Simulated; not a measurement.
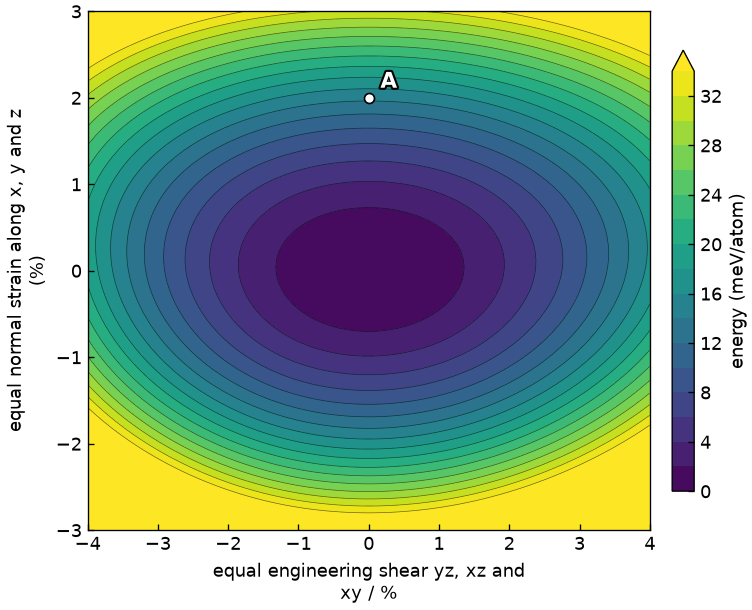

ZnCd₃S₄ (P-43m, No. 215; 8 atoms in the cell). The energy is mapped over two homogeneous strains (x, y and z along the cube axes). Coordinates scanned: (1) equal engineering shear yz, xz and xy; (2) equal normal strain along x, y and z. Nothing is relaxed (fractional coordinates fixed). Grid: 7 × 7 points. Points are written as (first, second). Energies: meV/atom, counted from the lowest grid point. Computed with an electronic-structure code, DFT PBE, scalar-relativistic, plane waves, PAW. Settings: cutoff 520 eV, k-mesh 6×6×6, gaussian smearing 0.05 eV, no spin polarisation.

Drawn: filled contours, one colour for all values above the top of the scale, the point A. Between grid points the surface is interpolated.

> Is A at rest? If not, where is it pushed?

A, at (0.00 %, 2 %), is not a stationary point. The computed force is nearly zero along the first coordinate and 14 meV/atom for each 1 % towards smaller values of the second coordinate.

Timing: the run behind this (8 atoms in its input) took 30 min on 2 threads of Arm Neoverse N1. Command: `dft run input.yaml --threads 2 --pin off --max-ram 4096MiB --backend cpu --events-out ev --progress --plain --runs-dir out`. The host was shared, so the time is rough. The program was a development build.
